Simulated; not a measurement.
System: B$_{6}$As.

```
CELL_PARAMETERS angstrom
6.12284 0.00000 0.00000
-3.06142 5.30253 0.00000
0.00000 0.00000 11.84372
ATOMIC_POSITIONS crystal
B 0.89699 0.79398 0.11867
B 0.56366 0.12732 0.45200
B 0.23032 0.46065 0.78534
B 0.89699 0.10301 0.11867
B 0.56366 0.43634 0.45200
B 0.23032 0.76968 0.78534
B 0.51640 0.48360 0.30539
B 0.18306 0.81694 0.63872
B 0.84973 0.15027 0.97206
B 0.51640 0.03280 0.30539
B 0.18306 0.36613 0.63872
B 0.84973 0.69946 0.97206
B 0.96720 0.48360 0.30539
B 0.63387 0.81694 0.63872
B 0.30054 0.15027 0.97206
B 0.69946 0.84973 0.02794
B 0.36613 0.18306 0.36128
B 0.03280 0.51640 0.69461
B 0.15027 0.84973 0.02794
B 0.81694 0.18306 0.36128
B 0.48360 0.51640 0.69461
B 0.15027 0.30054 0.02794
B 0.81694 0.63387 0.36128
B 0.48360 0.96720 0.69461
B 0.76968 0.23032 0.21466
B 0.43634 0.56366 0.54800
B 0.10301 0.89699 0.88133
B 0.76968 0.53935 0.21466
B 0.43634 0.87268 0.54800
B 0.10301 0.20602 0.88133
B 0.46065 0.23032 0.21466
B 0.12732 0.56366 0.54800
B 0.79398 0.89699 0.88133
B 0.20602 0.10301 0.11867
B 0.87268 0.43634 0.45200
B 0.53935 0.76968 0.78534
As 0.33333 0.66667 0.26747
As 0.00000 0.00000 0.60080
As 0.66667 0.33333 0.93413
As 0.33333 0.66667 0.06587
As 0.00000 0.00000 0.39920
As 0.66667 0.33333 0.73253
```

Space group R-3m; a structure from a database of computed crystals, not necessarily the ambient phase.

The calculation used an electronic-structure code, DFT PBEsol, scalar-relativistic, plane waves, PAW.

What will maps of the valence pseudo-density and electron localisation function show?

B–B (1.77 Å): ρ is about 0.79 e/Å³ halfway; the ELF peaks at about 0.80 between the atoms.
B–B (1.89 Å): ρ is about 0.66 e/Å³ halfway; the ELF peaks at about 0.80 between the atoms.

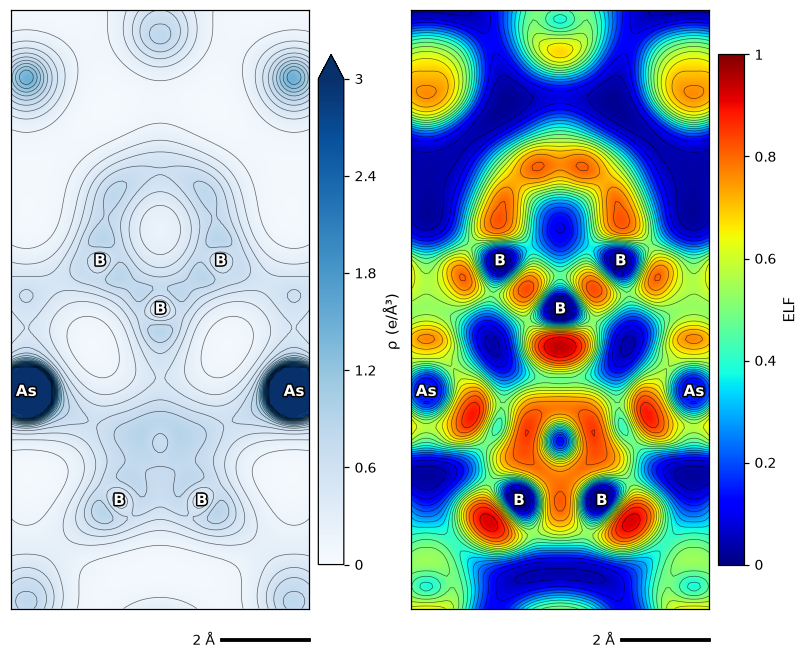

Computed valence pseudo-density and electron localisation function on the (011) plane of the conventional cell, in this order. Atoms just off the plane (B, 0.4 Å away and As, 0.7 Å away) can leave unmarked features too.

Core electrons are frozen (PAW), and the valence fields are smoothed inside the atomic spheres.

Run time: the PBEsol cell relaxation behind this (14 atoms in its input) took 40 s of wall time on 4 threads of Intel Xeon at 2.5 GHz (Skylake/Cascade Lake), with a peak memory of 0.61 GiB. Command: `dft run input.yaml --threads 4 --pin off --max-ram 10240MiB --backend cpu --events-out ev --progress --plain --runs-dir out`. The host was shared, so the time is rough. The program was a development build.
